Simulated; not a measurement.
## Energy of TiSi along a strain of the cell

System: TiSi (2 atoms in the cell).
Method: DFT PBEsol, scalar-relativistic, plane waves, PAW, no spin polarisation.

The 9 runs differ only in the geometry, by a strain of the cell at fixed fractional positions. Against run 5, the strain is εxx = η and εyy = η. The structure derives from a Materials Project entry.

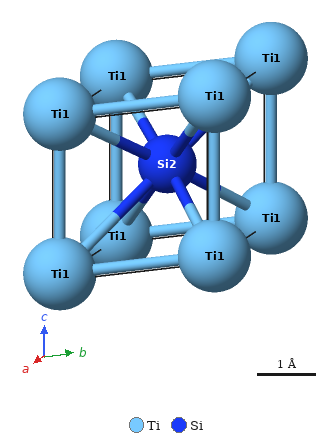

Figure 1. The structure of run 5 (ball-and-stick view of the cell of the calculation, seen slightly off an axis; atoms are numbered from 1 in the order of the input). An atom can appear more than once, as a periodic image.

## Input of run 5
```yaml
crystal:
  lattice:
    - [3.83693849, 0.0, 0.0]
    - [0.0, 1.82476397, 2.139481]
    - [0.0, -1.82476397, 2.139481]
  atoms:
    - { symbol: Ti, position: [0.0, 0.044836, 0.044836] }
    - { symbol: Si, position: [0.5, 0.556664, 0.556664] }
basis:
  ecutwfc: 420
kpoints:
  mp_grid: { grid: [12, 18, 18] }
hamiltonian:
  xc: pbesol
scf:
  occupations: { method: gaussian, width: 0.15 }
output:
  forces: true
  stress: true
  eigenvalues: true
```

Command:
```bash
dft run input.yaml --threads 1 --pin off --max-ram 2560MiB --backend cpu --events-out ev --progress --plain --runs-dir out
```

Lattice vectors (Å) and fractional positions of run 5:
```
   3.836938    0.000000    0.000000
   0.000000    1.824764    2.139481
   0.000000   -1.824764    2.139481
Ti  0.000000  0.044836  0.044836
Si  0.500000  0.556664  0.556664
```

Run 3 differs from it as follows:
```diff
-    - [3.83693849, 0.0, 0.0]
-    - [0.0, 1.82476397, 2.139481]
-    - [0.0, -1.82476397, 2.139481]
+    - [3.72297002, 0.0, 0.0]
+    - [0.0, 1.77056306, 2.139481]
+    - [0.0, -1.77056306, 2.139481]
```

## Results, with one run withheld

| run | strain parameter η (%) | free energy per atom, from the lowest run given (meV) | pressure (GPa) |
| --- | --- | --- | --- |
| 1 | −4.9505 | 32.09 | 9.53 |
| 2 | −3.9604 | 13.37 | 5.49 |
| 3 | −2.9703 | ? | ? |
| 4 | −1.9802 | 0.00 | −1.45 |
| 5 | 0.0000 | 14.31 | −7.10 |
| 6 | 0.9901 | 30.32 | −9.50 |
| 7 | 1.9802 | 51.51 | −11.65 |
| 8 | 2.4752 | 63.89 | −12.64 |
| 9 | 2.9703 | 77.37 | −13.57 |

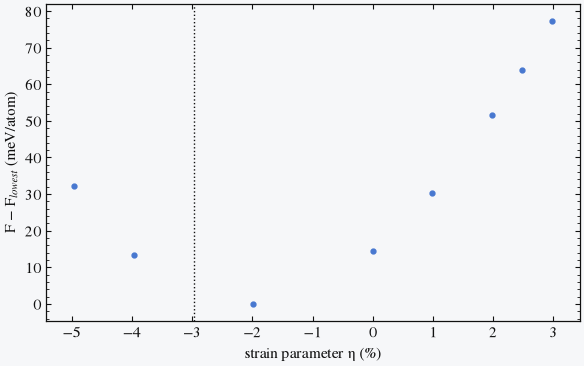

Figure 2. Free energy per atom of the runs given; the dotted line marks run 3.

What should run 3 give?

A cubic polynomial in the coordinate, fitted to the 8 runs given, misses them by at most 0.06 meV per atom. With x = η + 0.3094, it reads F = 10.399 + 11.581 x + 3.0264 x² − 0.10221 x³ (meV per atom). At run 3 it gives 2.94 meV per atom, and the run itself gives 2.90. The fit has its minimum at η = −2.0664 %.

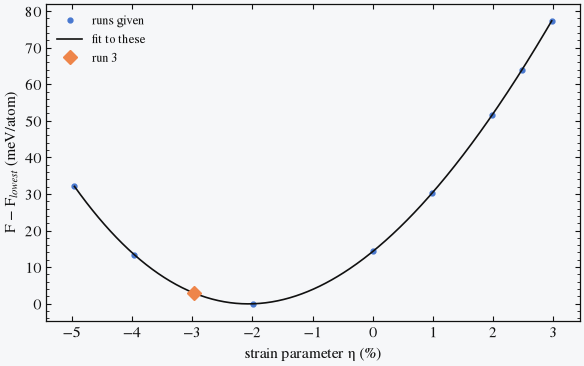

Figure 3. The fit and the withheld run.

## Output, shortened to warnings, some set-up lines, iterations and results (run 3)
```
Basis set: ecut = 420 eV, 559 PW (Γ), exchange–correlation on 50×40×40 points (8 copies of the dense FFT grid, shifted against one another)
Symmetry: 4 space group operations
k-points: 637 of 3888 (time reversal used)
Initial density: superposition of atomic densities (neutral atoms: chi_scale 0, normalization atom), corrected by the library's trained network
[...]
SCF iter   1: F=—  HF=-3096.625700 eV  |F-HF|=—  |Δ(HF+E_count)|=         —  Δρ=6.72e-3  dr2=8.95e-3  ethr=1.77e-3  ⟨swp⟩=5.0  Hψ=40628  notcnv=0
SCF iter   2: F=—  HF=-3096.623389 eV  |F-HF|=—  |Δ(HF+E_count)|=   2.31e-3  Δρ=3.30e-3  dr2=2.22e-3  ethr=5.59e-5  ⟨swp⟩=1.1  Hψ=12858  notcnv=0
SCF iter   3: F=—  HF=-3096.622830 eV  |F-HF|=—  |Δ(HF+E_count)|=   5.60e-4  Δρ=2.38e-4  dr2=1.41e-5  ethr=1.39e-5  ⟨swp⟩=3.0  Hψ=13024  notcnv=0
SCF iter   4: F=—  HF=-3096.622790 eV  |F-HF|=—  |Δ(HF+E_count)|=   4.00e-5  Δρ=7.77e-5  dr2=3.13e-6  ethr=8.81e-8  ⟨swp⟩=2.0  Hψ=10243  notcnv=0
SCF iter   5: F=-3096.622789 eV  HF=-3096.622789 eV  |F-HF|=1.37e-8  |Δ(HF+E_count)|=   9.91e-7  Δρ=1.43e-5  dr2=2.16e-8  ethr=1.96e-8  ⟨swp⟩=2.0  Hψ=10044  notcnv=0
SCF iter   6: F=-3096.622789 eV  HF=-3096.622789 eV  |F-HF|=3.12e-9  |Δ(HF+E_count)|=   1.94e-8  Δρ=3.52e-6  dr2=3.72e-9  ethr=1.35e-10  ⟨swp⟩=1.7  Hψ=23636  notcnv=0
SCF 1 converged in 6 iterations: F = -3096.622789 eV  dr2 = 3.72e-9
SCF converged after 6 iterations
Free energy (F): -3096.622789 eV
Harris-Foulkes:  -3096.622789 eV  (|F-HF|=3.12e-9)
Internal energy: -3096.609765 eV  (E = F + TS)
E sigma→0 (E₀):  -3096.616277 eV
Entropy (-TS):   -0.013024 eV (-6.512 meV/atom)
Fermi energy:    13.752876 eV
--- Per-component energies (eV) ---
  E_band       = -119.964456
  E_kinetic    = 318.336109
  E_local      = -937.155813  (includes V_loc(G=0)·N_el)
  E_nonlocal   = 35.429046
  E_hartree    = 404.721278
  E_xc         = -154.257150
  E_vxc        = -172.133426  (∫ρ·V_xc dr)
  E_paw        = -1521.959338  (= ΣΔE_a)
  E_vpaw       = -173.880702  (= ΣTr[D̂ρ^β])
  E_aug_tail   = 0.000131  (compensation charges beyond the density's cutoff)
  E_ewald      = -1241.894973
  E_core_change = 0.170945  (= ΣΔE_core)
  E_smearing   = -0.013024  (= −TS)
  E_closure    = -0.000000  (closes the sum)
  Σ components = -3096.622789   (vs F -3096.622789, Δ=0.00e0)
--- Forces (eV/Å), atoms counted from 1 ---
  atom   1  Ti     0.00000000     0.00000000     0.04413261
  atom   2  Si     0.00000000     0.00000000    -0.04413109
  max |Σ_I F_I| component: 1.52e-6 eV/Å
--- Stress (GPa, compression-positive) ---
        3.914592       0.000000       0.000000
        0.000000       3.404252       0.000000
        0.000000       0.000000      -1.789388
  P = ⅓ Tr σ = 1.8432 GPa (18.432 kbar)
```

Timing: 9 timed runs behind this (PBEsol single point; inputs of 2 atoms) needed 9.2 to 14 s of wall time each (median 11 s), on one thread of Intel Xeon 6975P-C (Granite Rapids). The hosts were shared with other jobs. The program was a development build.
